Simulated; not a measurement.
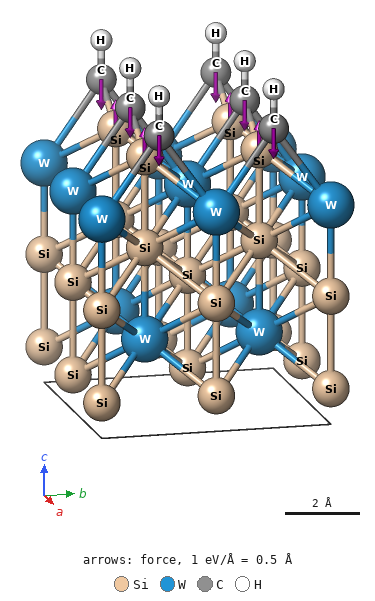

Starting geometry of a slab of composition Si4HW2C (cut from the I4/mmm phase) with the computed forces as purple arrows. The picture is a ball-and-stick view of the 2 × 2 repeat of the cell, outlined in the plane, without the vacuum, seen slightly off an axis.

Case: CH put at a bridge Si-Si site. The slab is the (0 0 1) face of Si2W with CH on it. 3 atoms are held fixed.

The calculation used an electronic-structure code, DFT PBEsol, scalar-relativistic, plane waves, PAW. Settings: plane-wave cutoff 420 eV; k-point mesh 9 × 9 × 1; occupations gaussian; smearing width 0.1 eV; no spin polarisation; dipole correction; atoms relaxed in a fixed cell; force threshold 0.03 eV/Å; at most 70 steps.

Is this structure relaxed? If not, where do the atoms go?

It isn't relaxed: the largest force vector, on the C atom, is 1.73 eV/Å. The final displacements follow the starting forces only in part (cosine between the two patterns 0.55). The C atom moves most: 0.11 Å along the normal (−c). Largest moves by element: C 0.11 Å, H 0.10 Å, W 0.03 Å, Si 0.02 Å. The cell stays as it was. Near-neighbour distances that change, for instance: C–W 2.751 → 2.632 Å, C–Si 1.877 → 1.813 Å, Si–W 2.549 → 2.583 Å, Si–W 2.604 → 2.620 Å. Among the angles between lasting bonds that change: Si–C–Si 117.1° → 124.0°, W–C–W 71.2° → 74.9°, Si–C–H 121.5° → 118.0°. Over 4 geometry steps the energy falls by 0.108 eV per cell of the calculation. The largest force component goes from 1.7 to 0.0081 eV/Å.

Limits of the set-up: the periodic images lie only 3.2 Å apart, so the values are limited by the cell's size.

Cost: the PBEsol relaxation behind this (8 atoms in its input) took 69 s of wall time on one thread of Intel Xeon Platinum 8488C (Sapphire Rapids), with a peak memory of 0.57 GiB. Launch command: `dft run input.yaml --threads 1 --pin off --max-ram 2560MiB --backend cpu --events-out ev --progress --plain --runs-dir out`. The host was shared, so the time is rough. The program was a development build.
